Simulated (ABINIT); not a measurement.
Pb: single-point calculation

Pb (P-1, 2 atoms in the cell), computed with Kohn-Sham DFT of a periodic cell, PBE, JTH PAW PBE v2.0, no spin polarisation (ABINIT 10.8.3).

The structure derives from a Materials Project entry.

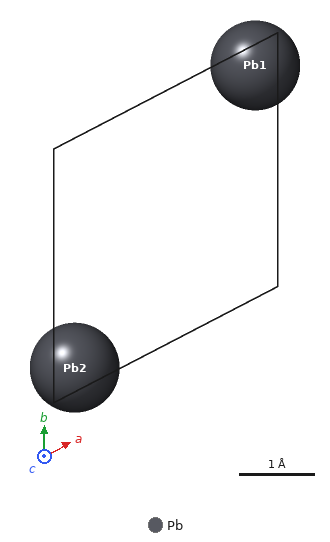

The structure (ball-and-stick view of the reduced cell, along the c axis; atoms are numbered from 1 in the order of the input).

### Input
```
# Pseudopotentials
pp_dirpath "./"
pseudos "Pb.GGA_PBE-JTH.xml"

# Structure
acell 3.5066724012 3.5066724012 6.4518949429 Angstrom
rprim
     0.8665214385    -0.4991398567     0.0000000000
     0.8665214385     0.4991398567     0.0000000000
    -0.3278823751     0.0000000000     0.9447185550
ntypat 1
znucl 82
natom 2
typat 1 1
xcart
     7.4898158114     0.0443519484     8.3955547813
    -0.0752089413    -0.0361556528     3.1268859578
chkprim 0
chksymtnons 0
tolsym 1.0e-6

# Plane-wave basis
ecut 598.650497 eV
pawecutdg 44.0

# k points
kptopt 1
ngkpt 9 9 5
nshiftk 1
shiftk 0.0 0.0 0.0

# Exchange and correlation
ixc 11

# Bands and occupations
nband 18
occopt 3
tsmear 0.05 eV

# SCF cycle
nstep 100
tolvrs 1.0e-9

# Output
iomode 3
prtwf 0
prteig 0
prtebands 0
enunit 1
prtden 1
prtvha 1
prtvclmb 1
prtpot 1
```

Hardware: 1 thread of Arm Neoverse V2, 24 GiB of memory available, shared host.

Launched with:
```bash
abinit run.abi > log 2>&1
```

### What the program printed
```
.Version 10.8.3 of ABINIT
 Symmetries : space group P-1 (#  2); Bravais aP (primitive triclinic)
================================================================================
 Values of the parameters that define the memory need of the present run
     intxc =       0    ionmov =       0      iscf =      17    lmnmax =      18
     lnmax =       6     mgfft =      54  mpssoang =       3    mqgrid =    3440
     natom =       2  nloc_mem =       2    nspden =       1   nspinor =       1
    nsppol =       1      nsym =       2    n1xccc =       1    ntypat =       1
    occopt =       3   xclevel =       2
       mpw =        2171          nfft =       48600          nkpt =         203
 PAW method is used; the additional fine FFT grid is defined by:
   mgfftf=        75    nfftf =    120000
================================================================================
================================================================================

--------------------------------------------------------------------------------
------------- Echo of variables that govern the present computation ------------
--------------------------------------------------------------------------------
 -outvars: echo values of preprocessed input variables --------
            acell      6.6266504515E+00  6.6266504515E+00  1.2192314435E+01 Bohr
              amu      2.07200000E+02
          chkprim           0
      chksymtnons           0
             ecut      2.20000000E+01 Hartree
           enunit           1
                       outvar_i_n : Printing only first  50 k-points.
              ixc          11
                       outvar_i_n : Printing only first  50 k-points.
         kptrlatt        9    0    0      0    9    0      0    0    5
          kptrlen      5.95372564E+01
            natom           2
            nband          18
            ngfft          30      30      54
          ngfftdg          40      40      75
             nkpt         203
            nstep         100
             nsym           2
           ntypat           1
                       prtocc : prtvol=0, do not print more k-points.
           occopt           3
        pawecutdg      4.40000000E+01 Hartree
         pawxcdev           0
        prtebands           0
           prteig           0
           prtpot           1
         prtvclmb           1
           prtvha           1
            prtwf           0
            rprim      8.6652143850E-01 -4.9913985670E-01  0.0000000000E+00
                       8.6652143850E-01  4.9913985670E-01  0.0000000000E+00
                      -3.2788237510E-01  0.0000000000E+00  9.4471855500E-01
          spgroup           2
           tolsym      1.00000000E-06
           tolvrs      1.00000000E-09
           tsmear      1.83746611E-03 Hartree
            typat      1  1
           useylm           1
                       outvars : Printing only first  50 k-points.
           xangst      3.9634398386E+00  2.3470040337E-02  4.4427362601E+00
                      -3.9798857765E-02 -1.9132747494E-02  1.6546767888E+00
            xcart      7.4898158114E+00  4.4351948400E-02  8.3955547813E+00
                      -7.5208941300E-02 -3.6155652800E-02  3.1268859578E+00
             xred      8.9919999944E-01  9.1260899944E-01  7.2888799950E-01
                       9.3414999954E-02  8.2483999946E-02  2.7147099981E-01
            znucl       82.00000

================================================================================

 chkinp: Checking input parameters for consistency.

================================================================================
== DATASET  1 ==================================================================

--- !DatasetInfo
iteration_state: {dtset: 1, }
dimensions: {natom: 2, nkpt: 203, mband: 18, nsppol: 1, nspinor: 1, nspden: 1, mpw: 2171, }
cutoff_energies: {ecut:  22.0, pawecutdg:  44.0, }
electrons: {nelect:   2.80000000E+01, charge:   0.00000000E+00, occopt:   3.00000000E+00, tsmear:   1.83746611E-03, }
meta: {optdriver: 0, ionmov: 0, optcell: 0, iscf: 17, paral_kgb: 0, }
...

 Exchange-correlation functional for the present dataset will be:
  GGA: Perdew-Burke-Ernzerhof functional - ixc=11
  J.P.Perdew, K.Burke, M.Ernzerhof, PRL 77, 3865 (1996)

 Real(R)+Recip(G) space primitive vectors, cartesian coordinates (Bohr,Bohr^-1):
 R(1)=  5.7421347 -3.3076254  0.0000000  G(1)=  0.0870756 -0.1511659  0.0302212
 R(2)=  5.7421347  3.3076254  0.0000000  G(2)=  0.0870756  0.1511659  0.0302212
 R(3)= -3.9976450  0.0000000 11.5183057  G(3)=  0.0000000  0.0000000  0.0868183
 Unit cell volume ucvol=  4.3753045E+02 bohr^3
 Angles (23,13,12)=  1.06506081E+02  1.06506081E+02  5.98862194E+01 degrees

 Coarse grid specifications (used for wave-functions):

 getcut: wavevector=  0.0000  0.0000  0.0000  ngfft=  30  30  54
         ecut(hartree)=     22.000   => boxcut(ratio)=   2.09785

 Fine grid specifications (used for densities):

 getcut: wavevector=  0.0000  0.0000  0.0000  ngfft=  40  40  75
         ecut(hartree)=     44.000   => boxcut(ratio)=   2.02167

--- Pseudopotential description ------------------------------------------------
- pspini: atom type   1  psp file is ./Pb.GGA_PBE-JTH.xml
 Pseudopotential format is: paw10
 basis_size (lnmax)=  6 (lmn_size= 18), orbitals=   0   0   1   1   2   2
 Spheres core radius: rc_sph= 2.40264019
 Shapefunction is BESSEL type: shapef(r,l)=aa(1,l)*jl(q(1,l)*r)+aa(2,l)*jl(q(2,l)*r)
 Radius for shape functions =  2.00872932
 Compensation charge density is not taken into account in XC energy/potential

   1.31851888E+03                                ecore*ucvol(ha*bohr**3)
--------------------------------------------------------------------------------

================================================================================

--- !BeginCycle
iteration_state: {dtset: 1, }
solver: {iscf: 17, nstep: 100, nline: 4, wfoptalg: 10, }
tolerances: {tolvrs: 1.00E-09, }
...

     iter   Etot(hartree)      deltaE(h)  residm     nres2
 ETOT  1  -120.36505185267    -1.204E+02 4.652E+00 2.311E+00
 ETOT  2  -122.39728242328    -2.032E+00 6.196E-01 5.345E-01
 ETOT  3  -122.40354382729    -6.261E-03 3.303E-01 1.777E-01
 ETOT  4  -122.40347286254     7.096E-05 7.340E-02 3.516E-02
 ETOT  5  -122.40338488616     8.798E-05 2.376E-02 2.980E-03
 ETOT  6  -122.40337475786     1.013E-05 1.380E-02 5.357E-05
 ETOT  7  -122.40337578349    -1.026E-06 1.142E-02 3.513E-05
 ETOT  8  -122.40337582410    -4.061E-08 3.027E-03 1.248E-05
 ETOT  9  -122.40337579776     2.633E-08 2.044E-03 1.482E-07
 ETOT 10  -122.40337579857    -8.042E-10 6.177E-04 7.834E-09
 ETOT 11  -122.40337579859    -2.098E-11 5.024E-04 5.629E-10

 At SCF step   11       nres2   =  5.63E-10 < tolvrs=  1.00E-09 =>converged.

 Cartesian components of stress tensor (hartree/bohr^3)
  sigma(1 1)= -2.49134305E-05  sigma(3 2)=  4.23165719E-06
  sigma(2 2)= -2.46030272E-05  sigma(3 1)=  5.52910038E-07
  sigma(3 3)= -2.78394546E-05  sigma(2 1)=  2.09604114E-06

--- !ResultsGS
iteration_state: {dtset: 1, }
comment   : Summary of ground state results
lattice_vectors:
- [  5.7421347,  -3.3076254,   0.0000000, ]
- [  5.7421347,   3.3076254,   0.0000000, ]
- [ -3.9976450,   0.0000000,  11.5183057, ]
lattice_lengths: [   6.62665,    6.62665,   12.19231, ]
lattice_angles: [106.506, 106.506,  59.886, ] # degrees, (23, 13, 12)
lattice_volume:   4.3753045E+02
convergence: {deltae: -2.098E-11, res2:  5.629E-10, residm:  5.024E-04, diffor: null, }
etotal    :  -1.22403376E+02
entropy   :   0.00000000E+00
fermie    :   2.40830941E-01
cartesian_stress_tensor: # hartree/bohr^3
- [ -2.49134305E-05,   2.09604114E-06,   5.52910038E-07, ]
- [  2.09604114E-06,  -2.46030272E-05,   4.23165719E-06, ]
- [  5.52910038E-07,   4.23165719E-06,  -2.78394546E-05, ]
pressure_GPa:   7.5863E-01
xred      :
- [  8.9920E-01,   9.1261E-01,   7.2889E-01, Pb]
- [  9.3415E-02,   8.2484E-02,   2.7147E-01, Pb]
cartesian_forces: # hartree/bohr
- [  5.64702743E-04,  -1.93709571E-04,  -2.71835483E-03, ]
- [ -5.64702743E-04,   1.93709571E-04,   2.71835483E-03, ]
force_length_stats: {min:   2.78313951E-03, max:   2.78313951E-03, mean:   2.78313951E-03, }
...

 Integrated electronic density in atomic spheres:
 ------------------------------------------------
 Atom  Sphere_radius  Integrated_density
    1        2.40264         11.37351080
    2        2.40264         11.37490665

================================================================================

 ----iterations are completed or convergence reached----

 Mean square residual over all n,k,spin=   26.135E-08; max=  50.237E-05
 reduced coordinates (array xred) for    2 atoms
       0.899199999439      0.912608999436      0.728887999498
       0.093414999954      0.082483999946      0.271470999810
 rms dE/dt=  1.9568E-02; max dE/dt=  3.3568E-02; dE/dt below (all hartree)
    1      -0.003883317894     -0.002601880519      0.033568322955
    2       0.003883317894      0.002601880519     -0.033568322955

 cartesian coordinates (angstrom) at end:
    1      3.96343983856500     0.02347004033650     4.44273626013768
    2     -0.03979885776510    -0.01913274749410     1.65467678883781

 cartesian forces (hartree/bohr) at end:
    1      0.00056470274322    -0.00019370957062    -0.00271835482851
    2     -0.00056470274322     0.00019370957062     0.00271835482851
 frms,max,avg= 1.6068463E-03 2.7183548E-03   0.000E+00  0.000E+00  0.000E+00 h/b

 cartesian forces (eV/Angstrom) at end:
    1      0.02903818258563    -0.00996094661806    -0.13978342551127
    2     -0.02903818258563     0.00996094661806     0.13978342551127
 frms,max,avg= 8.2627361E-02 1.3978343E-01   0.000E+00  0.000E+00  0.000E+00 e/A
 length scales=  6.626650451547  6.626650451547 12.192314435210 bohr
              =  3.506672401200  3.506672401200  6.451894942900 angstroms
 Fermi (or HOMO) energy (eV) =   6.55334   Average Vxc (eV)=  -9.13226
 Eigenvalues (   eV  ) for nkpt= 203  k points:
 kpt#   1, nband= 18, wtk=  0.00247, kpt=  0.0000  0.0000  0.0000 (reduced coord)
 -10.57521  -10.44494  -10.44487  -10.44124  -10.44113  -10.41881  -10.31202  -10.29870
 -10.27820  -10.26733   -4.88506   -1.83741    2.55943   12.75297   13.00988   13.03605
  13.10542   13.17591
 prteigrs : prtvol=0 or 1, do not print more k-points.

--- !EnergyTerms
iteration_state     : {dtset: 1, }
comment             : Components of total free energy in Hartree
kinetic             :  1.00081074225597E+01
hartree             :  3.71057107225423E+01
xc                  : -5.02552607854190E+00
Ewald energy        : -9.29808229252238E+01
psp_core            :  3.01354769980977E+00
local_psp           : -1.19189794444551E+02
PAW spherical_terms :  4.46656866643622E+01
internal            : -1.22403090939043E+02
'-kT*entropy'       : -3.04869399882169E-04
total_energy        : -1.22403395808443E+02
total_energy_eV     : -3.33076608116323E+03
...

--- !EnergyTermsDC
iteration_state     : {dtset: 1, }
comment             : '"Double-counting" decomposition of free energy'
band_energy         : -7.16700419644628E+00
Ewald energy        : -9.29808229252238E+01
psp_core            :  3.01354769980977E+00
xc_dc               : -3.67401820861716E+01
PAW spherical_terms :  1.14713905788423E+01
internal            : -1.22403070929190E+02
'-kT*entropy'       : -3.04869399882169E-04
total_energy_dc     : -1.22403375798590E+02
total_energy_dc_eV  : -3.33076553666738E+03
...

--- !EnergyTermsWithPAWCore
iteration_state     : {dtset: 1, }
comment             : 'Components of total free energy, including PAW core contributions'
Total energy        : -4.17640705802659E+04
Total energy DC     : -4.17640705602561E+04
Total energy (eV)   : -1.13645825576403E+06
Total energy DC (eV): -1.13645825521953E+06
...

 Cartesian components of stress tensor (hartree/bohr^3)
  sigma(1 1)= -2.49134305E-05  sigma(3 2)=  4.23165719E-06
  sigma(2 2)= -2.46030272E-05  sigma(3 1)=  5.52910038E-07
  sigma(3 3)= -2.78394546E-05  sigma(2 1)=  2.09604114E-06

-Cartesian components of stress tensor (GPa)         [Pressure=  7.5863E-01 GPa]
- sigma(1 1)= -7.32978430E-01  sigma(3 2)=  1.24499653E-01
- sigma(2 2)= -7.23846052E-01  sigma(3 1)=  1.62671749E-02
- sigma(3 3)= -8.19065032E-01  sigma(2 1)=  6.16676593E-02

== END DATASET(S) ==============================================================
================================================================================

 -outvars: echo values of variables after computation  --------
            acell      6.6266504515E+00  6.6266504515E+00  1.2192314435E+01 Bohr
           etotal     -1.2240337580E+02
            fcart      5.6470274322E-04 -1.9370957062E-04 -2.7183548285E-03
                      -5.6470274322E-04  1.9370957062E-04  2.7183548285E-03
            rprim      8.6652143850E-01 -4.9913985670E-01  0.0000000000E+00
                       8.6652143850E-01  4.9913985670E-01  0.0000000000E+00
                      -3.2788237510E-01  0.0000000000E+00  9.4471855500E-01
           strten     -2.4913430456E-05 -2.4603027233E-05 -2.7839454571E-05
                       4.2316571932E-06  5.5291003807E-07  2.0960411361E-06
           xangst      3.9634398386E+00  2.3470040337E-02  4.4427362601E+00
                      -3.9798857765E-02 -1.9132747494E-02  1.6546767888E+00
             xred      8.9919999944E-01  9.1260899944E-01  7.2888799950E-01
                       9.3414999954E-02  8.2483999946E-02  2.7147099981E-01
 Calculation completed.
```

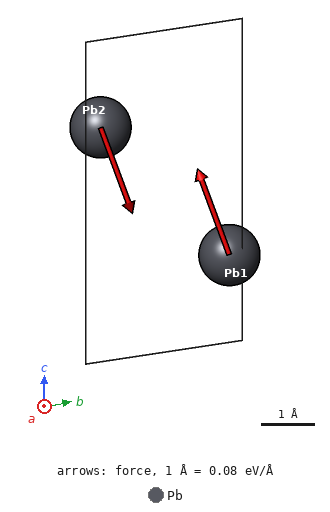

Forces on the atoms as red arrows (ball-and-stick view of the reduced cell, along the a axis; atoms are numbered from 1 in the order of the input). The largest act on Pb1, Pb2 (0.14 eV/Å). The geometry is not a stationary point of this energy.

### Summary

| quantity | value |
| --- | --- |
| outcome | converged |
| space group (tolerance 0.01 Å) | P-1 (2) |
| electrons treated | 28 |
| free energy | −3330.7655 eV |
| Fermi energy | 6.553 eV |
| gap on the k-point mesh | none (metallic) |
| pressure | 0.76 GPa |
| largest force (length of the vector) | 0.143 eV/Å |
| wall time | 3.8 min |
| peak memory | 0.36 GiB |

Spin–orbit coupling is left out, which matters for Pb.
